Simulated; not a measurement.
## CdS: single-point calculation (part 1 of 2)

- system: CdS (slab, 16 atoms in the cell)
- method: DFT PBE+D3(BJ), scalar-relativistic, plane waves, PAW, no spin polarisation

The structure derives from an entry of the Crystallography Open Database. It belongs to a series of runs on one base structure; here: the slab at its places in the relaxed adsorbed structure. Figures and captions count atoms from 1; the log counts them from 0 in places.

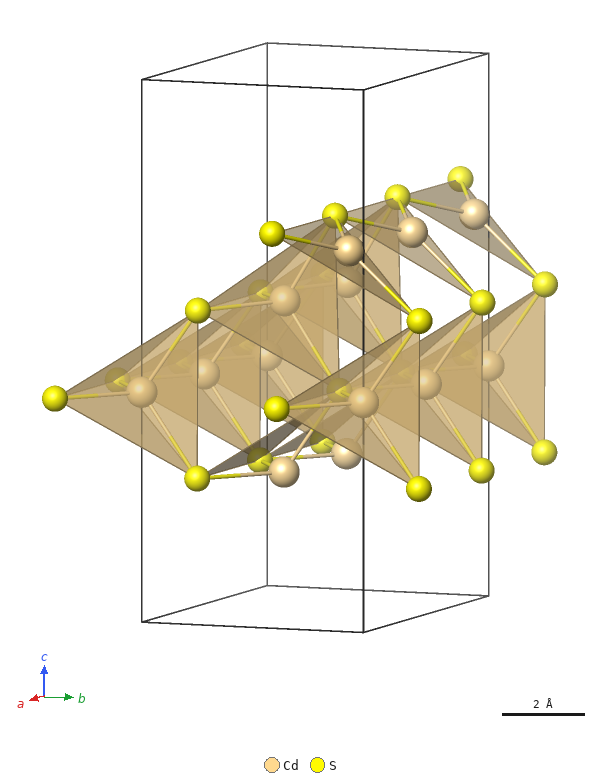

The structure as given in the input (polyhedral view of the cell of the calculation, with the vacuum cut short, seen slightly off an axis; polyhedra are completed across the faces of the cell).

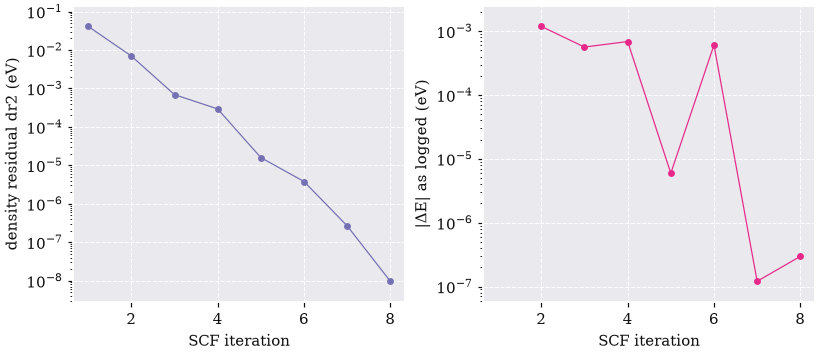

Convergence of the self-consistent field: density residual dr2 and size of the energy change against the SCF iteration. The residual falls at every step.

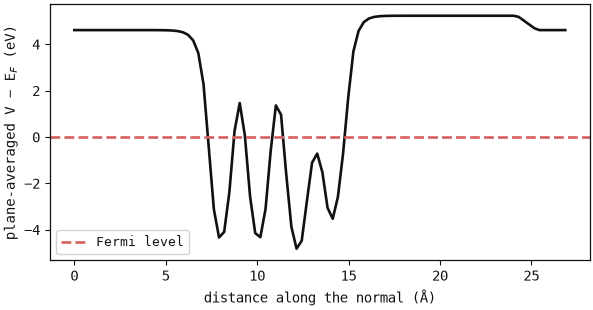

Plane average of the electrostatic potential energy of an electron across the cell, from the Fermi level. The vacuum level lies 5.23 eV above the Fermi level on the upper side and 4.61 eV on the lower.

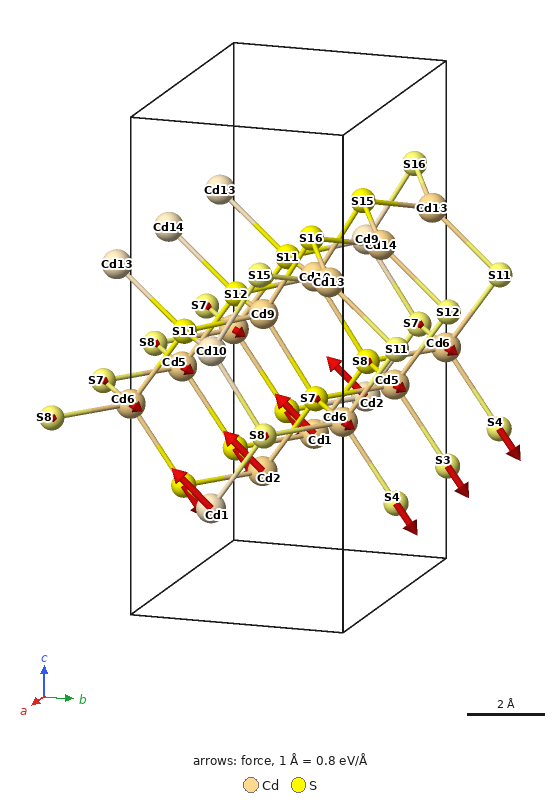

Forces on the atoms as red arrows (ball-and-stick view of the cell of the calculation, with the vacuum cut short, seen slightly off an axis; neighbours outside the cell are drawn fainter; atoms are numbered from 1 in the order of the input); the smallest are left out. The largest act on Cd1, Cd2 (1.18 eV/Å); S3, S4 (0.81 eV/Å). The geometry is not a stationary point of this energy.

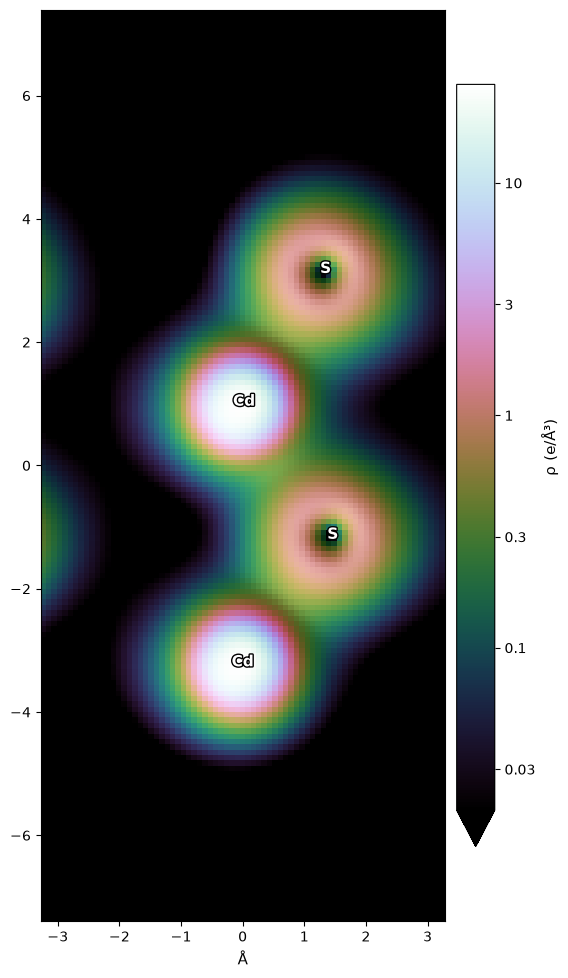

Valence charge density (pseudo) on the (100) plane of the calculation cell, a cut from vacuum to vacuum. Atoms in the plane: Cd and S. Cd–S (2.53 Å): ρ at the midpoint is about 0.42 e/Å³. Cd–S (2.60 Å): the density is about 0.37 e/Å³ at the midpoint. The density dies away to nearly zero in the vacuum. The plotted fields are those of the smooth pseudo-waves, so they aren't physical inside the PAW spheres.

These pictures come from the run below.

The input
```yaml
crystal:
  lattice:
    - [8.2750818194, 0.0, 0.0]
    - [0.0, 5.8513664694, 0.0]
    - [0.0, 0.0, 27.1367113646]
  atoms:
    - { symbol: Cd, position: [0.25, 0.5, 0.2948035926] }
    - { symbol: Cd, position: [0.75, 0.5, 0.2948035926] }
    - { symbol: S, position: [0.5, 0.25, 0.2948035926] }
    - { symbol: S, position: [0.0, 0.25, 0.2948035926] }
    - { symbol: Cd, position: [0.5, 0.0, 0.3710387128] }
    - { symbol: Cd, position: [0.0, 0.0, 0.3710387128] }
    - { symbol: S, position: [0.75, 0.75, 0.3710387128] }
    - { symbol: S, position: [0.25, 0.75, 0.3710387128] }
    - { symbol: Cd, position: [0.7500707338, 0.5037898991, 0.4505967237] }
    - { symbol: Cd, position: [0.2499515832, 0.5040216372, 0.4506249636] }
    - { symbol: S, position: [6.1762e-05, 0.2530169881, 0.447492384] }
    - { symbol: S, position: [0.4999420554, 0.2533688453, 0.4475305208] }
    - { symbol: Cd, position: [0.000192335, -0.0647282709, 0.5082937833] }
    - { symbol: Cd, position: [0.4998616425, -0.0631028992, 0.5084327381] }
    - { symbol: S, position: [0.2503619244, 0.729622549, 0.5301466564] }
    - { symbol: S, position: [0.7495911118, 0.7300808478, 0.5299651522] }
basis:
  ecutwfc: 420
kpoints:
  mp_grid: { grid: [2, 3, 1] }
hamiltonian:
  xc: pbe
  dispersion: d3bj
scf:
  occupations: { method: gaussian, width: 0.05 }
output:
  forces: true
  eigenvalues: true
  write_density: true
  volumetric_format: npy
efield:
  axis: 3
  dipole_correction: true
  ramp_width: 0.04
```

Launched with:
```bash
dft run input.yaml --threads 4 --pin off --max-ram 12288MiB --backend cpu --events-out ev --progress --plain --runs-dir out
```

Output
```
Engine: dft, x86_64-unknown-linux-gnu
Pseudopotentials: kind: paw
Pseudopotential: Cd, paw, valence charge 20, recommended cutoff 420 eV (normal), Cd.paw
Pseudopotential: S, paw, valence charge 6, recommended cutoff 420 eV (normal), S.paw
Functional definition: PBE
  parameter kappa = 0.804
  parameter beta = 0.06672455060314922
  exchange = pbe_x(kappa = kappa, mu = beta*pi^2/3)
  correlation = pbe_c(beta = beta)
Crystal: 16 atoms, lattice volume = 1313.974 Å³
Basis set: ecut = 420 eV, 25643 PW (Γ), exchange–correlation on 120×80×384 points (8 copies of the dense FFT grid, shifted against one another)
Bands: 125, of which v1, the nominal top of the filled ones, is band 104 counted from 1 (103 counted from 0)
Symmetry: 1 space group operations
Space group: P1 (ITA 1), of the structure as read, at distance tolerance 1.1e-4 Å
k-points: 4 of 6 (time reversal used)
Non-local potential: Cd, projectors of the file, l = 0: 3, l = 1: 2, l = 2: 2, l = 3: 1
Non-local potential: S, projectors of the file, l = 0: 2, l = 1: 2, l = 2: 2
PAW form: soft (Blöchl's): semilocal exchange-correlation on the pseudo side does not see the compensation charge
PAW one-centre angular grid: Cd, 590 points (default); XC on 64 Gauss nodes
PAW one-centre angular grid: S, 110 points (default); XC on 64 Gauss nodes
Initial density: superposition of atomic densities (neutral atoms: chi_scale 0, normalization atom), corrected by the library's trained network
Initial wavefunctions: pseudopotential atomic-orbital guess
Functional: x = pbe(κ = 0.804, μ = 0.2195149727645171), c = pbe(β = 0.06672455060314922)
SCF iter   1: F=—  HF=-73263.204248 eV  |F-HF|=—  |Δ(HF+E_count)|=         —  Δρ=8.26e-4  dr2=4.11e-2  ethr=1.77e-3  p=-0.123 e·Å  D=-1.70e-2 V/Å  ΔV_dip=0.46 eV  dr2_dipole=8.82e-4  V_vac-E_F(+/−)=5.09/4.63 eV  ⟨swp⟩=8.0  Hψ=2214  notcnv=0  defer=33
efield: sawtooth ramp at fractional position 0.8925 (placed from the atoms, in the widest stretch of the axis that holds none; the zero of the levels goes with the place), width 0.0400; the density the first Hamiltonian is built on has a dipole p = -0.123 e·Å; the dipole correction subtracts the counter field D = -1.70e-2 V/Å, which shifts the + side's vacuum level by +0.46 eV against the − side's; the planar-averaged density in the ramp window peaks in size at 1.1e-7 e/Å³
preconditioner: auto → Resta (q_TF=auto, 2.007 Å⁻¹)  ε∞=2.3  [insulator: Δε(μ)=1.311 eV  Ē_g=10.774 eV  σ=0.050 eV  W_gap=1.00  n_scr=182 (ndim 8)  ℏωp=12.3 eV  f_vac=0.669  D(μ)=0.00/eV (n_scr^D=0)  ε∞_Penn≈2.3  vacuum switching on, ρ_ref=8.4e-3 e/Å³]
SCF iter   2: F=—  HF=-73263.203060 eV  |F-HF|=—  |Δ(HF+E_count)|=   1.19e-3  Δρ=5.05e-4  dr2=6.97e-3  ethr=1.98e-5  p=-0.157 e·Å  D=-2.17e-2 V/Å  ΔV_dip=0.59 eV  dr2_dipole=1.00e-4  V_vac-E_F(+/−)=5.23/4.64 eV  ⟨swp⟩=2.0  Hψ=863  notcnv=0  defer=65
SCF iter   3: F=—  HF=-73263.202496 eV  |F-HF|=—  |Δ(HF+E_count)|=   5.64e-4  Δρ=1.93e-4  dr2=6.90e-4  ethr=3.35e-6  p=-0.152 e·Å  D=-2.09e-2 V/Å  ΔV_dip=0.57 eV  dr2_dipole=5.92e-5  V_vac-E_F(+/−)=5.20/4.63 eV  ⟨swp⟩=2.0  Hψ=705  notcnv=0  defer=65
SCF iter   4: F=—  HF=-73263.203185 eV  |F-HF|=—  |Δ(HF+E_count)|=   6.89e-4  Δρ=7.53e-5  dr2=2.93e-4  ethr=3.32e-7  p=-0.168 e·Å  D=-2.31e-2 V/Å  ΔV_dip=0.63 eV  dr2_dipole=5.66e-5  V_vac-E_F(+/−)=5.24/4.61 eV  ⟨swp⟩=2.0  Hψ=721  notcnv=0  defer=65
SCF iter   5: F=—  HF=-73263.203179 eV  |F-HF|=—  |Δ(HF+E_count)|=   5.96e-6  Δρ=3.23e-5  dr2=1.59e-5  ethr=1.41e-7  p=-0.165 e·Å  D=-2.27e-2 V/Å  ΔV_dip=0.62 eV  dr2_dipole=8.52e-7  V_vac-E_F(+/−)=5.23/4.62 eV  ⟨swp⟩=2.0  Hψ=528  notcnv=0  defer=65
SCF iter   6: F=—  HF=-73263.203787 eV  |F-HF|=—  |Δ(HF+E_count)|=   6.08e-4  Δρ=1.24e-5  dr2=3.80e-6  ethr=7.63e-9  p=-0.166 e·Å  D=-2.28e-2 V/Å  ΔV_dip=0.62 eV  dr2_dipole=2.42e-7  V_vac-E_F(+/−)=5.23/4.61 eV  ⟨swp⟩=2.0  Hψ=771  notcnv=0  defer=67
SCF iter   7: F=—  HF=-73263.203787 eV  |F-HF|=—  |Δ(HF+E_count)|=   1.21e-7  Δρ=4.14e-6  dr2=2.67e-7  ethr=1.83e-9  p=-0.166 e·Å  D=-2.28e-2 V/Å  ΔV_dip=0.62 eV  dr2_dipole=9.02e-10  V_vac-E_F(+/−)=5.23/4.61 eV  ⟨swp⟩=2.0  Hψ=529  notcnv=0  defer=67
SCF iter   8: F=-73263.203788 eV  HF=-73263.203788 eV  |F-HF|=1.18e-8  |Δ(HF+E_count)|=   2.97e-7  Δρ=8.41e-7  dr2=9.68e-9  ethr=4.81e-11  p=-0.166 e·Å  D=-2.28e-2 V/Å  ΔV_dip=0.62 eV  dr2_dipole=2.23e-11  V_vac-E_F(+/−)=5.23/4.61 eV  ⟨swp⟩=20.0  Hψ=2810  notcnv=0
SCF 1 converged in 8 iterations: F = -73263.203788 eV  dr2 = 9.68e-9
  greatest PAW one-centre occupation: 1.000 electrons in one spin orbital (limit 2), on the Cd atom at site 13 (counted from 0), in its partial waves of l = 0
SCF converged after 8 iterations
Free energy (F): -73263.203788 eV
Harris-Foulkes:  -73263.203788 eV  (|F-HF|=1.18e-8)
Internal energy: -73263.203788 eV  (E = F + TS)
E sigma→0 (E₀):  -73263.203788 eV
Fermi energy:    -1.158596 eV
Dipole field:    D = -0.022829 V/Å  (p = -0.165771 e·Å, saw-weighted, corrected)
Work function:   Φ+ = 5.2336 eV   Φ− = 4.6141 eV
Levels:          The Fermi level and band energies are counted from a zero that moves with the ramp; work functions are not
```

The PBE+D3(BJ) single point behind this (16 atoms in its input) took 18 s of wall time on 4 threads of Intel Xeon Platinum 8175M (Skylake/Cascade Lake), with a peak memory of 2.7 GiB. The host was shared with other jobs. The program was a development build.
